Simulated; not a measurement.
**Ir: a changed input and its effect**

System: Ir (P6₃/mmc, 2 atoms in the cell).
Method of run A: DFT LDA, scalar-relativistic, plane waves, PAW, no spin polarisation.

The structure derives from a Materials Project entry. Text and figures count atoms from 1; the logs count them from 0 in places.

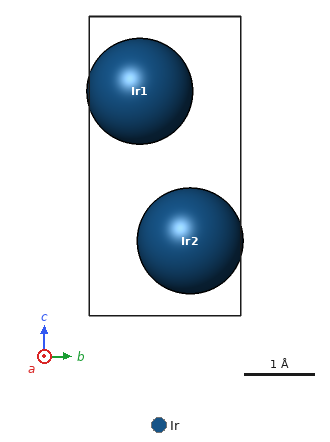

Figure 1. The structure (spheres-only view of the cell of the calculation, along the a axis; atoms are numbered from 1 in the order of the input).

## The input, run A
```yaml
crystal:
  lattice:
    - [2.5159, 0.0, 0.0]
    - [-1.25795, 2.1788333134, 0.0]
    - [0.0, 0.0, 4.3131]
  atoms:
    - { symbol: Ir, position: [0.6666666667, 0.3333333333, 0.75] }
    - { symbol: Ir, position: [0.3333333333, 0.6666666667, 0.25] }
basis:
  ecutwfc: 420
kpoints:
  mp_grid: { grid: [18, 18, 10] }
hamiltonian:
  xc: lda
scf:
  occupations: { method: gaussian, width: 0.15 }
output:
  forces: true
  stress: true
  eigenvalues: true
```

Command:
```bash
dft run input.yaml --threads 1 --pin off --max-ram 2048MiB --backend cpu --events-out ev --progress --plain --runs-dir out
```

Hardware: 1 thread of AMD EPYC (Zen 3), 32 GiB of memory available, shared host.

## Output, shortened to warnings, some set-up lines, iterations and results (run A)
```
Basis set: ecut = 420 eV, 477 PW (Γ)
Symmetry: 24 space group operations
k-points: 222 of 3240
Initial density: superposition of atomic densities (neutral atoms: chi_scale 0, normalization atom), corrected by the library's trained network
[...]
SCF iter   1: F=—  HF=-23325.456329 eV  |F-HF|=—  |Δ(HF+E_count)|=         —  Δρ=1.10e-2  dr2=6.03e-3  ethr=1.77e-3  ⟨swp⟩=4.9  Hψ=19422  notcnv=0
SCF iter   2: F=—  HF=-23325.457331 eV  |F-HF|=—  |Δ(HF+E_count)|=   1.00e-3  Δρ=6.13e-3  dr2=1.88e-3  ethr=1.77e-5  ⟨swp⟩=1.7  Hψ=7251  notcnv=0
SCF iter   3: F=—  HF=-23325.457586 eV  |F-HF|=—  |Δ(HF+E_count)|=   2.55e-4  Δρ=2.66e-4  dr2=7.92e-6  ethr=5.54e-6  ⟨swp⟩=1.8  Hψ=6124  notcnv=0
SCF iter   4: F=—  HF=-23325.457586 eV  |F-HF|=—  |Δ(HF+E_count)|=   4.51e-7  Δρ=7.17e-5  dr2=4.84e-7  ethr=2.33e-8  ⟨swp⟩=2.5  Hψ=8221  notcnv=0
SCF iter   5: F=-23325.457586 eV  HF=-23325.457586 eV  |F-HF|=2.80e-9  |Δ(HF+E_count)|=   4.00e-8  Δρ=1.69e-5  dr2=2.23e-8  ethr=1.42e-9  ⟨swp⟩=2.1  Hψ=6729  notcnv=0
SCF iter   6: F=-23325.457586 eV  HF=-23325.457586 eV  |F-HF|=7.93e-10  |Δ(HF+E_count)|=   3.16e-9  Δρ=3.66e-6  dr2=1.44e-9  ethr=6.57e-11  ⟨swp⟩=2.5  Hψ=15752  notcnv=0
SCF 1 converged in 6 iterations: F = -23325.457586 eV  dr2 = 1.44e-9
SCF converged after 6 iterations
Free energy (F): -23325.457586 eV
Harris-Foulkes:  -23325.457586 eV  (|F-HF|=7.93e-10)
Internal energy: -23325.438240 eV  (E = F + TS)
E sigma→0 (E₀):  -23325.447913 eV
Entropy (-TS):   -0.019346 eV (-9.673 meV/atom)
Fermi energy:    31.871732 eV
--- Per-component energies (eV) ---
  E_band       = 7.835292
  E_kinetic    = 1269.430991
  E_local      = -1733.057751  (includes V_loc(G=0)·N_el)
  E_nonlocal   = 162.186653
  E_hartree    = 699.568661
  E_xc         = -540.786198
  E_vxc        = -610.095559  (∫ρ·V_xc dr)
  E_paw        = -17909.237866  (= ΣΔE_a)
  E_vpaw       = -479.765007  (= ΣTr[D̂ρ^β])
  E_aug_tail   = 0.000114  (compensation charges beyond the density's cutoff)
  E_ewald      = -5274.366051
  E_core_change = 0.823204  (= ΣΔE_core)
  E_smearing   = -0.019346  (= −TS)
  E_closure    = -0.000000  (closes the sum)
  Σ components = -23325.457586   (vs F -23325.457586, Δ=0.00e0)
--- Forces (eV/Å), atoms counted from 1 ---
  atom   1  Ir     0.00000000    -0.00000000    -0.00000000
  atom   2  Ir     0.00000000     0.00000000     0.00000000
  max |Σ_I F_I| component: 1.85e-17 eV/Å
--- Stress (GPa, compression-positive) ---
      112.906998       0.000000      -0.000000
        0.000000     112.906998      -0.000000
       -0.000000      -0.000000      70.418871
  P = ⅓ Tr σ = 98.7443 GPa (987.443 kbar)
```

The input of run B differs as follows (lines with − go, lines with + come):
```diff
-    - [2.5159, 0.0, 0.0]
-    - [-1.25795, 2.1788333134, 0.0]
-    - [0.0, 0.0, 4.3131]
+    - [2.7594, 0.0, 0.0]
+    - [-1.3797, 2.3897104992, 0.0]
+    - [0.0, 0.0, 4.5032]
+  algorithm: density_mixing
```

What does this change do to the results?

With the same functional and potentials, run B lies 521.3 meV per atom lower. The pressure goes from 98.74 to −22.37 GPa. The volume per atom goes from 11.82 to 14.85 Å³. The number of SCF iterations is the same. The plane waves at Γ go from 477 to 573.

## Output, shortened to warnings, some set-up lines, iterations and results (run B)
```
Basis set: ecut = 420 eV, 573 PW (Γ)
Symmetry: 24 space group operations
k-points: 222 of 3240
Initial density: superposition of atomic densities (neutral atoms: chi_scale 0, normalization atom), corrected by the library's trained network
[...]
SCF iter   1: F=—  HF=-23326.499475 eV  |F-HF|=—  |Δ(HF+E_count)|=         —  Δρ=9.46e-3  dr2=8.58e-3  ethr=1.77e-3  ⟨swp⟩=4.4  Hψ=17409  notcnv=0
SCF iter   2: F=—  HF=-23326.500191 eV  |F-HF|=—  |Δ(HF+E_count)|=   7.16e-4  Δρ=5.29e-3  dr2=2.56e-3  ethr=2.52e-5  ⟨swp⟩=2.3  Hψ=7925  notcnv=0
SCF iter   3: F=—  HF=-23326.500273 eV  |F-HF|=—  |Δ(HF+E_count)|=   8.20e-5  Δρ=3.64e-4  dr2=1.44e-5  ethr=7.54e-6  ⟨swp⟩=2.0  Hψ=6348  notcnv=0
SCF iter   4: F=—  HF=-23326.500276 eV  |F-HF|=—  |Δ(HF+E_count)|=   3.35e-6  Δρ=7.30e-5  dr2=9.22e-7  ethr=4.23e-8  ⟨swp⟩=2.3  Hψ=7019  notcnv=0
SCF iter   5: F=-23326.500276 eV  HF=-23326.500276 eV  |F-HF|=1.30e-8  |Δ(HF+E_count)|=   1.98e-7  Δρ=1.50e-5  dr2=4.22e-8  ethr=2.71e-9  ⟨swp⟩=1.3  Hψ=5209  notcnv=0
SCF iter   6: F=-23326.500276 eV  HF=-23326.500276 eV  |F-HF|=2.98e-10  |Δ(HF+E_count)|=   1.02e-8  Δρ=2.07e-6  dr2=9.27e-10  ethr=1.24e-10  ⟨swp⟩=2.5  Hψ=14797  notcnv=0
SCF 1 converged in 6 iterations: F = -23326.500276 eV  dr2 = 9.27e-10
SCF converged after 6 iterations
Free energy (F): -23326.500276 eV
Harris-Foulkes:  -23326.500276 eV  (|F-HF|=2.98e-10)
Internal energy: -23326.473804 eV  (E = F + TS)
E sigma→0 (E₀):  -23326.487040 eV
Entropy (-TS):   -0.026473 eV (-13.236 meV/atom)
Fermi energy:    24.047187 eV
--- Per-component energies (eV) ---
  E_band       = -221.489657
  E_kinetic    = 1243.312343
  E_local      = -2254.098978  (includes V_loc(G=0)·N_el)
  E_nonlocal   = 159.192741
  E_hartree    = 851.975113
  E_xc         = -531.437869
  E_vxc        = -597.937616  (∫ρ·V_xc dr)
  E_paw        = -17906.098128  (= ΣΔE_a)
  E_vpaw       = -475.908196  (= ΣTr[D̂ρ^β])
  E_aug_tail   = 0.000086  (compensation charges beyond the density's cutoff)
  E_ewald      = -4890.142315
  E_core_change = 0.823204  (= ΣΔE_core)
  E_smearing   = -0.026473  (= −TS)
  E_closure    = 0.000000  (closes the sum)
  Σ components = -23326.500276   (vs F -23326.500276, Δ=0.00e0)
--- Forces (eV/Å), atoms counted from 1 ---
  atom   1  Ir    -0.00000000    -0.00000000     0.00000000
  atom   2  Ir     0.00000000     0.00000000     0.00000000
  max |Σ_I F_I| component: 1.85e-17 eV/Å
--- Stress (GPa, compression-positive) ---
      -21.544047      -0.000000       0.000000
        0.000000     -21.544047       0.000000
        0.000000       0.000000     -24.029042
  P = ⅓ Tr σ = -22.3724 GPa (-223.724 kbar)
```

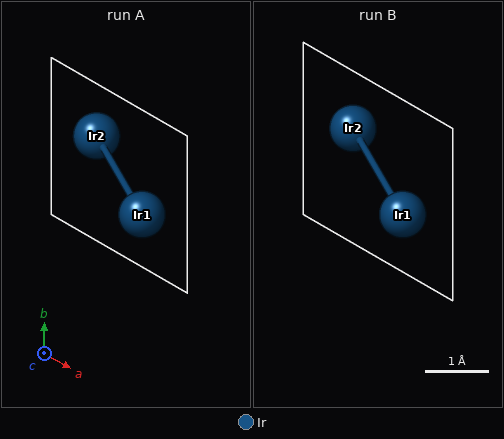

Figure 2. The two input geometries at one scale (ball-and-stick view of the cell of the calculation, along the c axis). The atoms keep their places relative to the cell (all moves are under 0.005 Å). Cell: a = b 2.516 → 2.759 Å (+9.7 %), c 4.313 → 4.503 Å (+4.4 %). Volume +25.6 %. Among the contacts that change: Ir1–Ir1 2.516 → 2.759 Å, Ir1–Ir2 2.600 → 2.758 Å.

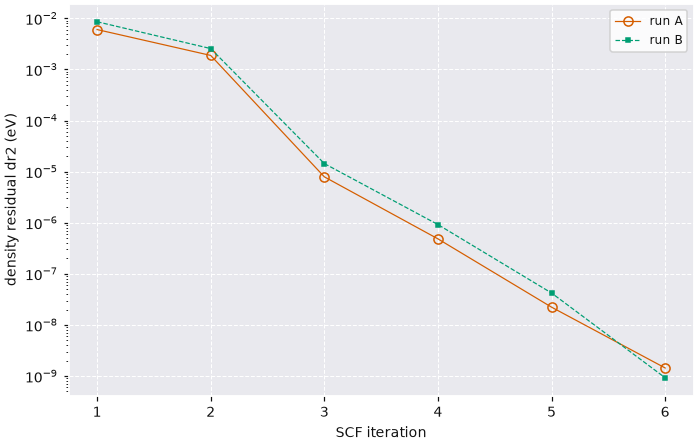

Figure 3. Convergence of the two runs: density residual dr2 against the SCF iteration. Run A takes 6 iterations in all, and run B takes 6.

## The two runs side by side

| quantity | run A | run B |
| --- | --- | --- |
| outcome | converged | converged |
| free energy per atom (eV) | −11662.7288 | −11663.2501 |
| energy per atom, smearing taken to zero (eV) | −11662.7240 | −11663.2435 |
| gap on the mesh (eV) | 0.00 | 0.00 |
| pressure (GPa) | 98.74 | −22.37 |
| volume per atom (Å³) | 11.82 | 14.85 |
| largest force (eV/Å) | 0.000 | 0.000 |
| SCF iterations | 6 | 6 |
| irreducible k-points | 222 | 222 |
| plane waves at Γ | 477 | 573 |
| wall time (shared host) | 5 s | 4.2 s |

For both runs: Spin–orbit coupling is left out, which matters for Ir. For run A: The cell is under a pressure of 99 GPa at this level, so it is not at its equilibrium volume. For run B: The cell is under a tension of 22 GPa at this level, so it is not at its equilibrium volume.
